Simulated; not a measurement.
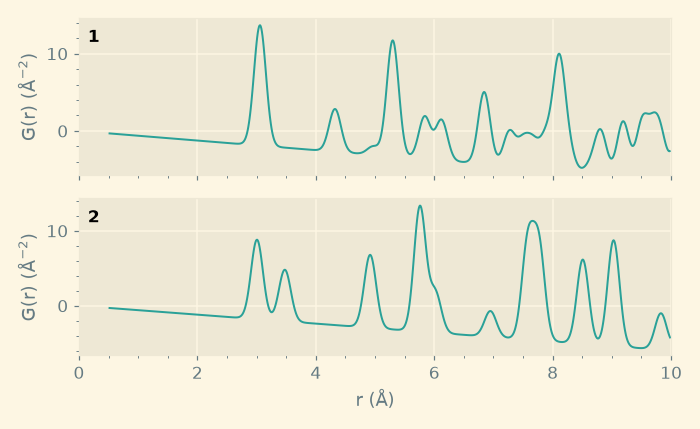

Computed X-ray G(r), with each pair weighted by the product of the atomic numbers (X-ray weights at Q = 0) and a uniform peak width σ = 0.10 Å.

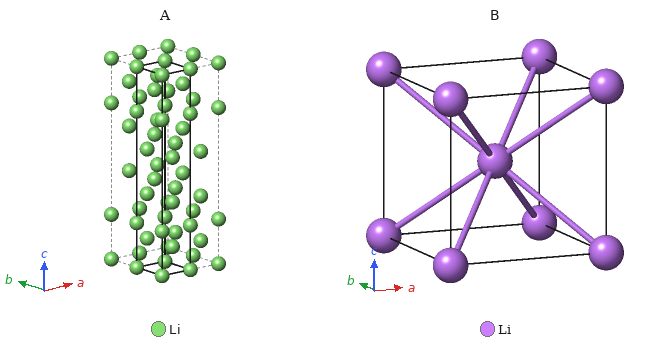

Candidate polymorphs:

A. Li, a = 3.065 Å, b = 3.065 Å, c = 22.377 Å, α = 90.00°, β = 90.00°, γ = 120.00°, R-3m

B. Li, a = 3.476 Å, b = 3.476 Å, c = 3.476 Å, α = 90.00°, β = 90.00°, γ = 90.00°, Im-3m

Origins: A, the geometry relaxed with DFT, PBE, plane waves (420 eV) with PAW, scalar-relativistic; B, the input geometry of an electronic-structure calculation (not necessarily at equilibrium).

### Match each curve to its structure.

curve 1 is A (Li, first clear peaks at 3.06 Å (Li–Li) and 4.32 Å (Li–Li)); curve 2 is B (Li, first clear peaks at 3.01 Å (Li–Li) and 3.48 Å (Li–Li)).

Run times: of two timed runs behind this, the shorter needed 0.98 s of wall time and the longer 64 s, on 1 to 4 threads (processor not recorded). Among them: PBE relaxation, 64 s on one thread. The program was a development build.
